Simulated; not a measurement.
System CsI; source of the atomic positions: coordinates from a relaxation at fixed volume with DFT r2SCAN, scalar-relativistic, plane waves, PAW.

```
Cs I
1.0
     5.56896    0.00000    0.00000
     0.00000    7.86544    0.00000
     0.00000    0.00000    5.55265
Cs I
2 2
Direct
  0.00000 0.00000 0.24975
  0.50000 0.50000 0.75025
  0.00000 0.50000 0.25020
  0.50000 0.00000 0.74980
```

Bonds are taken as Cs–I below 4.4 Å. Atoms with one bond or none are removed and atoms with two bonds are replaced by edges, until no such atom is left.

Derive the underlying net.

The result is a uninodal 6-connected, three-periodic net: Cs and I are 6-connected nodes. It is the pcu net, known from NaCl, ReO3 and the B-X framework of perovskite. It is a single net, without interpenetration.

| node | links | point symbol | coordination sequence |
| --- | --- | --- | --- |
| Cs and I | 6 | 4¹²·6³ | 6 18 38 66 102 |

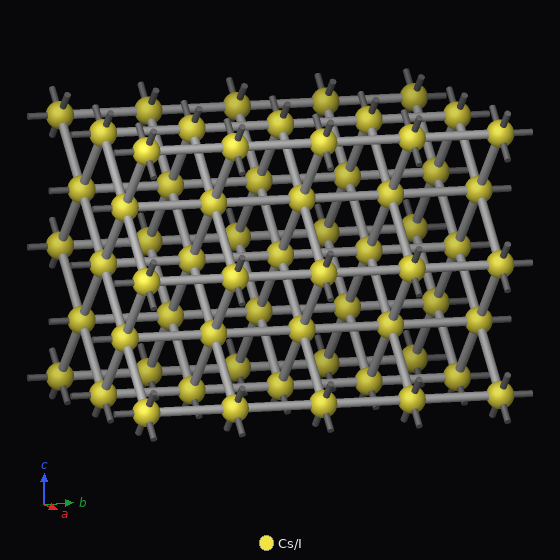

Nodes are coloured by topological kind. Edges to nodes outside the piece are drawn as stubs.

Cost: the r2SCAN fixed-volume relaxation behind this (4 atoms in its input) took 74 s (wall time) on one thread of Arm Neoverse V1. Command: `dft run input.yaml --threads 1 --pin off --max-ram 2560MiB --backend cpu --events-out ev --progress --plain --runs-dir out`. The host was shared, and the program was a development build.
